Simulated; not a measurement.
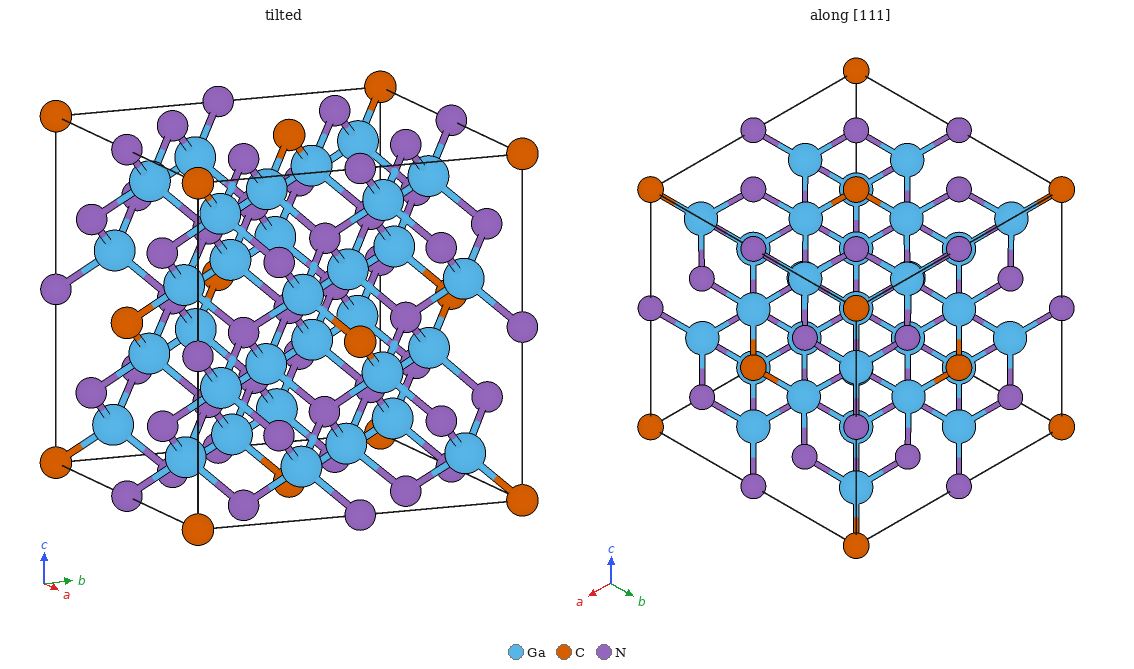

The figure gives a ball-and-stick picture of the atoms, viewed slightly off an axis and along [111]. The parallelepiped is the conventional unit cell.

In words:

- Formula: Ga8CN7.
- Its lattice is face-centred cubic, its space group F-43m (No. 216).
- One cell contains 32 Ga, 4 C, 28 N, 64 atoms in all.
- C bonds to four Ga in a tetrahedral arrangement. N is coordinated by four Ga in a tetrahedral arrangement. Ga takes two kinds of site: 16e with three N and one C in a tetrahedral arrangement; 16e with four N in a tetrahedral arrangement.
- The bonds build a three-dimensional framework.

The cell started as a structure listed in the Materials Project, repeated into a supercell with a point defect put in. The atoms were relaxed in a fixed cell with DFT PBE, scalar-relativistic, plane waves, PAW.

Cost: the PBE relaxation behind this (16 atoms in its input) took 2.1 s on 4 threads of Intel Xeon Platinum 8488C (Sapphire Rapids), with a peak memory of 0.46 GiB. The host was shared with other jobs. The program was a development build.
